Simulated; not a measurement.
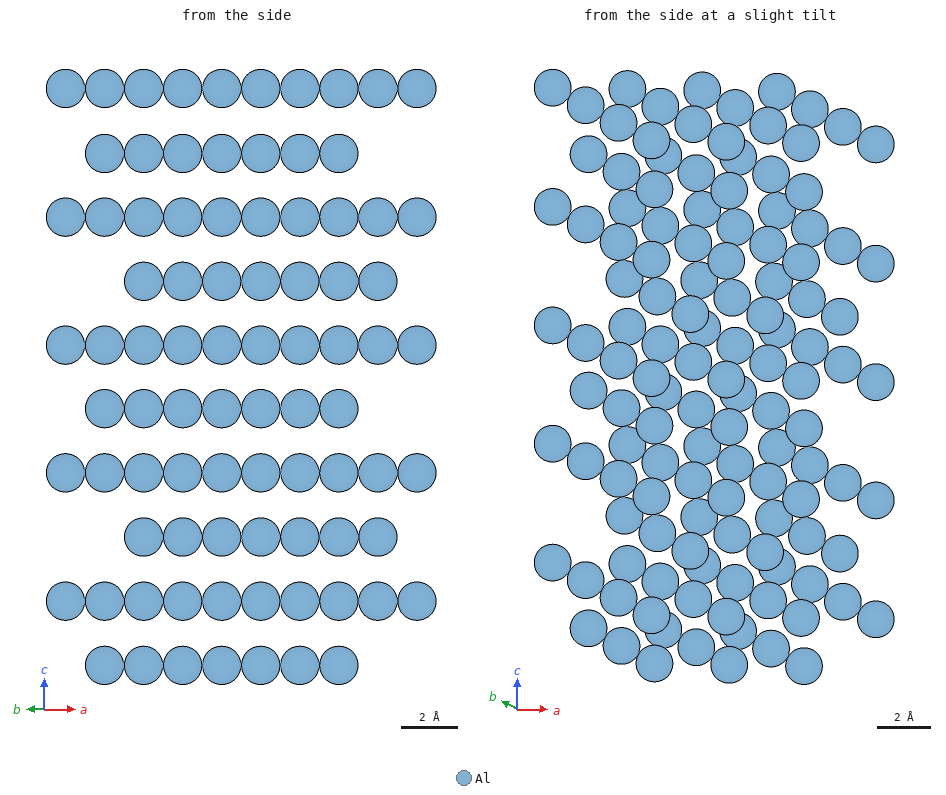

A spheres-only picture of a periodic slab, seen from the side and from the side at a slight tilt. The surface normal points up in side views; the vacuum is left out. 3×3 cells are drawn in the plane, with atoms at the edges repeated.

The cell holds 10 Al. The slab was cut from bulk Al (P6_3/mmc).

### How far apart are the outermost atoms along the normal?

About 21 Å from the lowest to the highest atom.

### What is the order of the atomic planes, starting from the top?

Ten planes: Al / Al / Al / Al / Al / Al / Al / Al / Al / Al.

### Index the surface.

(0 0 1).

Computational set-up: unnamed code, DFT PBEsol, scalar-relativistic, plane waves, PAW, plane waves up to 420 eV, k-grid 12×12×1, Gaussian smearing of 0.1 eV, no spin polarisation.

### State the work functions.

4.08 eV at the top and 4.10 eV at the bottom.

It derives from a structure based on an entry of the Materials Project, from which, or from its relaxed cell, a slab was cut. The atoms were relaxed in a fixed cell with DFT PBEsol, scalar-relativistic, plane waves, PAW, but for five held in place.

A run of the PBEsol relaxation behind this (10 atoms in its input) took 96 s of wall time on one thread of Arm Neoverse N1, with a peak memory of 0.43 GiB. Launch command: `dft run input.yaml --threads 1 --pin off --max-ram 2560MiB --backend cpu --events-out ev --progress --plain --runs-dir out`. The host was shared, so the time is rough. The program was a development build.
